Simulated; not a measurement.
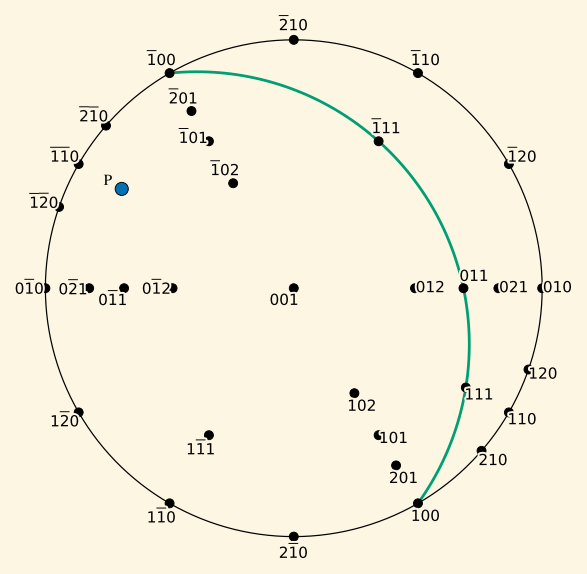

For MgAlB4, coordinates from a relaxation with DFT PBE, scalar-relativistic, plane waves, PAW: stereographic projection of plane normals (upper hemisphere) centred on (0 0 1). The drawing is computed from the coordinates (standard cell, symmetry found to 0.002 Å).

a = 3.040 Å, b = 3.040 Å, c = 6.747 Å, α = 90.00°, β = 90.00°, γ = 120.00°.

### Index the pole marked P.

P is (−1 −1 1), in four indices (−1 −1 2 1), 77.3° from the centre.

### Which zone does the coloured great circle trace?

The zone [0 1 −1]: its poles satisfy k − l = 0.

### What is the angle between the normals of (−1 1 0) and (0 2 1), and what are their d_hkl = 1/|g|?

60.6°; d = 2.633 Å and 1.292 Å.

Cost: the PBE cell relaxation behind this (6 atoms in its input) took 81 s of wall time on one thread of Arm Neoverse N1, with a peak memory of 0.46 GiB. The host was shared with other jobs. The program was a development build.
